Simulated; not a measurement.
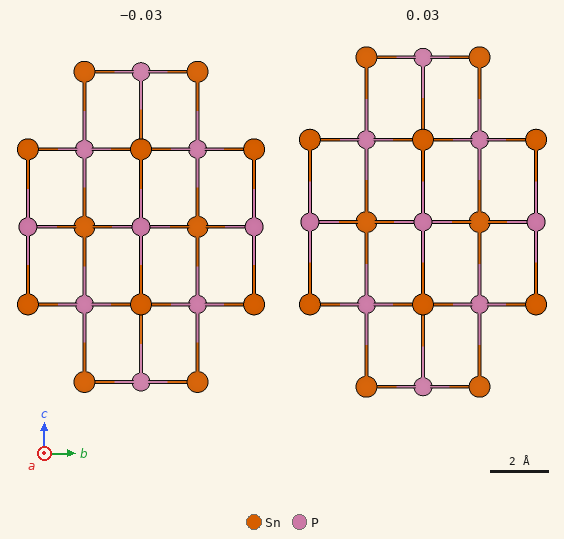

Crystalline SnP (set up in Fm-3m), under strain along c alone (the other axes held, atoms fixed by symmetry), with energies (extrapolated to zero smearing) counted from the relaxed crystal, which is the row at zero; the cubic crystal is set up in a tetragonal cell with a = a(cubic)/√2 and c = a(cubic). The picture shows the first and the last member. Style: ball-and-stick. Shown: the cell of the calculation, along the a axis.

Computed with an electronic-structure code: DFT PBE, scalar-relativistic, plane waves, PAW. (plane-wave cutoff 420 eV; k-point mesh 10 × 10 × 8; occupations gaussian; smearing width 0.1 eV; no spin polarisation)

```
strain  energy (meV/atom)  a (Å)  c (Å)
 −0.03              13.00  3.954  5.424
 −0.02                  ?      ?      ?
 −0.01               1.49  3.954  5.535
   0.0               0.00  3.954  5.591
  0.01               0.90  3.954  5.647
  0.02               3.84  3.954  5.703
  0.03               8.58  3.954  5.759
```

Question: Estimate the missing row from the others, and compare with the calculation.

Answer: A parabola through three neighbouring rows (−0.03, −0.01, 0.0) gives, with Lagrange weights, (0.3333)(13.00) + (1.0000)(1.49) + (−0.3333)(0.00) = 5.82 meV/atom. The calculation gives 5.75 meV/atom (a = 3.954 Å, c = 5.479 Å). The estimate is 0.07 meV/atom too high. From the first member to the last: P–Sn 2.712 → 2.880 Å.

The whole series:

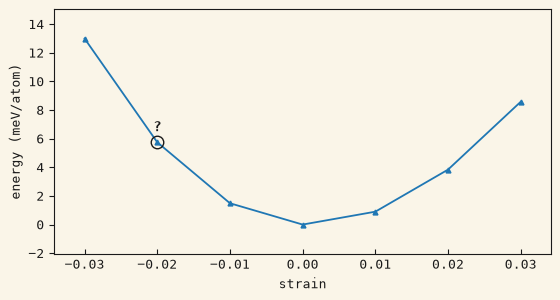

Cost: 7 of the runs behind this (PBE single point; inputs of 4 atoms) took 9.5 to 15 s of wall time each (median 9.8 s), on one thread (processor not recorded). The program was a development build.
